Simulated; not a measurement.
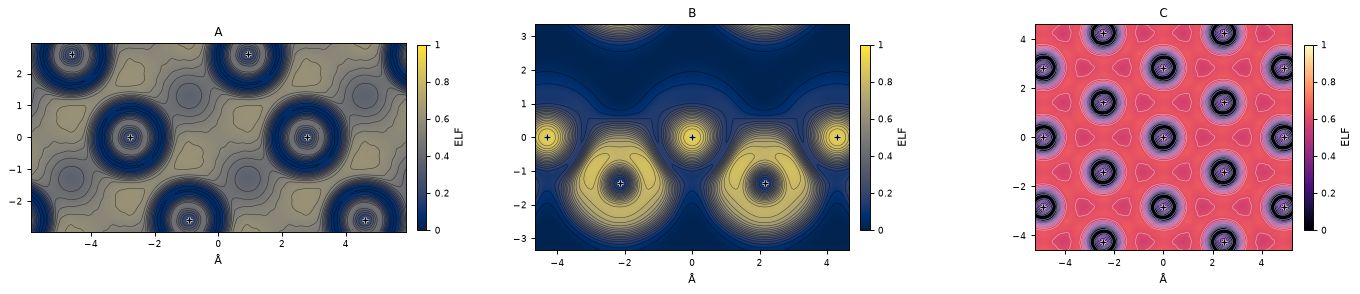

The electron localisation function of 3 systems, each on a plane through atoms (crosses mark nuclei in the plane).

These are results of DFT PBE, scalar-relativistic, plane waves, PAW, not measurements.

System 1: Al, the (001) plane of the calculation cell. Space group C2/m; a cell that goes back to a database of computed crystals (as listed there, or changed since), not necessarily the ambient phase.

```yaml
crystal:
  lattice:
    - [1.99566, -1.99566, 4.00773]
    - [4.00953, 2.01387, 2.00386]
    - [-2.06555, 2.06555, 4.07762]
  atoms:
    - { symbol: Al, position: [0.00000, 0.00000, 0.00000] }
    - { symbol: Al, position: [0.33333, 0.33333, 0.00000] }
    - { symbol: Al, position: [0.66667, 0.66667, 0.00000] }
    - { symbol: Al, position: [0.50000, 0.00000, 0.50000] }
    - { symbol: Al, position: [0.16667, 0.66667, 0.50000] }
    - { symbol: Al, position: [0.83333, 0.33333, 0.50000] }
```

System 2: Mg, the (010) plane of the calculation cell. Space group Immm; a cell that goes back to a database of computed crystals (as listed there, or changed since), not necessarily the ambient phase.

System 3: MnHgSe$_{2}$, the (010) plane of the conventional cell. Space group P-4m2; a cell that goes back to a database of computed crystals (as listed there, or changed since), not necessarily the ambient phase; spin-polarised.

```cif
data_structure
_symmetry_space_group_name_H-M 'P 1'
_symmetry_Int_Tables_number 1
_cell_length_a 4.3087
_cell_length_b 4.3087
_cell_length_c 6.0164
_cell_angle_alpha 90.000
_cell_angle_beta 90.000
_cell_angle_gamma 90.000
_cell_volume 111.70
loop_
_atom_site_label
_atom_site_type_symbol
_atom_site_fract_x
_atom_site_fract_y
_atom_site_fract_z
_atom_site_occupancy
Mn1 Mn 0.50000 0.50000 0.50000 1
Hg1 Hg 0.00000 0.00000 0.00000 1
Se1 Se 0.00000 0.50000 0.27316 1
Se2 Se 0.50000 0.00000 0.72684 1
```

### Which map belongs to which system?

Panel A is system 2, Mg: the plane holds Mg. Mg–Mg (3.19 Å): the ELF reaches about 0.55 near the midpoint. Panel B is system 3, MnHgSe$_{2}$: the plane holds Mn and Se. Mn–Se (2.55 Å): the ELF is about 0.55 at the midpoint. Panel C is system 1, Al: the plane holds Al. Al–Al (2.84 Å): the ELF peaks at about 0.65 between the atoms.

Cost: 3 timed runs behind this (PBE cell relaxation; inputs of 4 to 6 atoms) took 90 s to 3.9 min of wall time each, on one thread of AMD EPYC 7R43 (Zen 3) or Intel Xeon 6975P-C (Granite Rapids). Launch command: `dft run input.yaml --threads 1 --pin off --max-ram 2560MiB --backend cpu --events-out ev --progress --plain --runs-dir out`. The hosts were shared, so the times are rough. The program was a development build.
